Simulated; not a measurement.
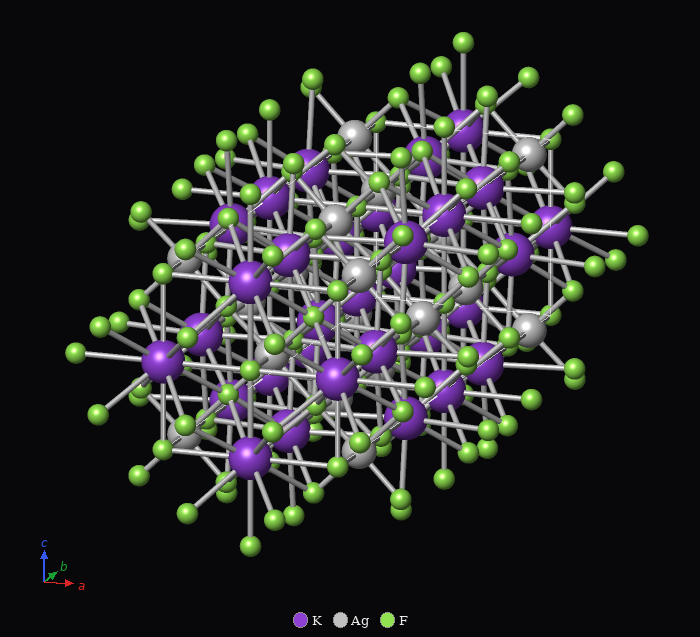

Crystal structure, ball-and-stick style, seen slightly off an axis. The conventional unit cell is outlined; an atom on or near a face, edge or corner is repeated at each equivalent position. Some atoms of the next cells are drawn as well.

The box has a = 6.34 Å, b = 20.81 Å, c = 6.21 Å, α = 90.00°, β = 90.00°, γ = 90.00°.

The composition is K3Ag2F7.

> To which lattice type does it belong?

Base-centred orthorhombic.

> What lies around Ag?

Each Ag has six F in a distorted octahedral arrangement at about 2.1 to 2.3 Å.

> What extended units do the bonds make?

With all bonds counted the structure is a three-dimensional framework. Leaving out the bonds to K, what remains is Ag2F7 layers parallel to (010).

The model was built from a measured structure from the Crystallography Open Database. The atoms were relaxed in a fixed cell with DFT, PBE, plane-wave PAW, scalar-relativistic.

Timing: the run behind this (24 atoms in its input) took 15 min of wall time on 2 threads of Arm Neoverse V2, with a peak memory of 2.6 GiB. The host was shared, so the time is rough. The program was a development build.
